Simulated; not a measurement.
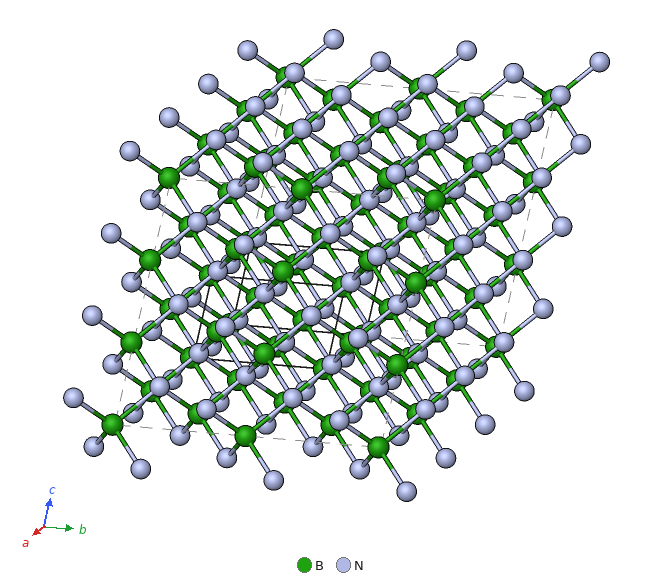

Ball-and-stick representation of a periodic structure, projected slightly off an axis. The conventional unit cell (solid box) is repeated to 3×2×3 cells. Some neighbours outside the box are added.

Cell: a = 3.458 Å, b = 3.700 Å, c = 2.465 Å, α = 90.00°, β = 132.28°, γ = 90.00°.

The composition is BN.

Question: To which lattice type does it belong?

Answer: Base-centred monoclinic.

Question: Identify the space group.

Answer: C2 (No. 5), with B on 2a and N on 2b.

Question: How is B coordinated?

Answer: Four N in a distorted tetrahedral arrangement at about 1.5 to 1.6 Å.

Question: To which atoms is each N bonded?

Answer: Each N has four B in a distorted tetrahedral arrangement at about 1.5 to 1.6 Å.

Question: Is the bonded network molecular, chain-like, layered or three-dimensional?

Answer: The bonds build a three-dimensional framework.

The model was built from a structure listed in the Materials Project. The cell was then strained or its atoms displaced on purpose. An electronic-structure calculation with the program was run on it.

At this level of theory the cell isn't at rest (compressed, at 10 GPa and force components up to 2.7 eV/Å), so its distances can differ from those at equilibrium, the more so the softer the solid.

The PBE single point behind this (2 atoms in its input) took 6.5 s of wall time on one thread (processor not recorded). The program was a development build.
